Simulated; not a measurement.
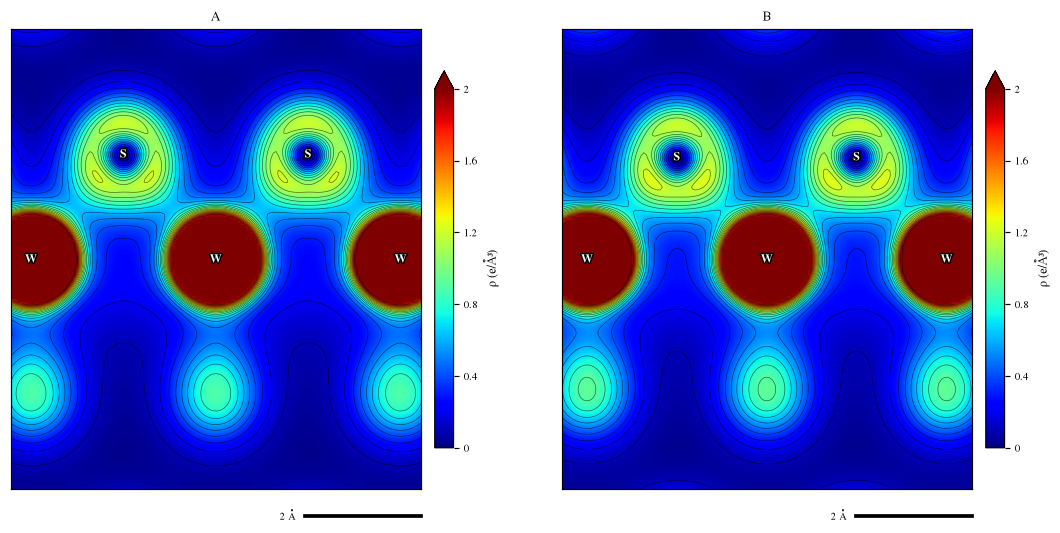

WS₂. The valence charge density (pseudo) of two cells that differ in size, on the (011) plane of each (indices in the axes of the calculation cell), at one length scale and on one colour scale; one has 16.7 and the other 18.1 Å³ an atom.

All numbers below come from an electronic-structure code, Kohn-Sham DFT of a periodic cell, PBEsol, built-in PAW.

Core electrons are frozen (PAW), and the valence fields are smoothed inside the atomic spheres.

The larger cell:

```cif
data_structure
_symmetry_space_group_name_H-M 'P 1'
_symmetry_Int_Tables_number 1
_cell_length_a 3.1789
_cell_length_b 6.4699
_cell_length_c 3.1789
_cell_angle_alpha 104.221
_cell_angle_beta 60.000
_cell_angle_gamma 104.221
_cell_volume 54.30
loop_
_atom_site_label
_atom_site_type_symbol
_atom_site_fract_x
_atom_site_fract_y
_atom_site_fract_z
_atom_site_occupancy
W1 W 0.00000 0.00000 0.00000 1
S1 S 0.58100 0.74300 0.58100 1
S2 S 0.75030 0.25090 0.75030 1
```

The smaller cell: a = 3.094 Å, b = 6.296 Å, c = 3.094 Å, α = 104.22°, β = 60.00°, γ = 104.22°.

### Which panel shows the smaller cell, and what does the compression change?

Panel B is the smaller cell, by 8 % in volume. From the larger cell to the smaller, the shortest W–S contact goes from 2.41 to 2.34 Å, and the density at its midpoint from 0.63 to 0.7 e/Å³; the pressure goes from −3.8 to 11 GPa; the Kohn–Sham gap goes from 1.0 eV to 0.94 eV.

Timing: of two timed runs behind this (PBEsol single point; inputs of 3 atoms), the shorter took 9.4 s of wall time and the longer 9.8 s, on one thread of Intel Xeon at 2.3 GHz. Launch command: `dft run input.yaml --threads 1 --pin off --max-ram 3584MiB --backend cpu --events-out ev --progress --plain --runs-dir out`. The hosts were shared, and the program was a development build.
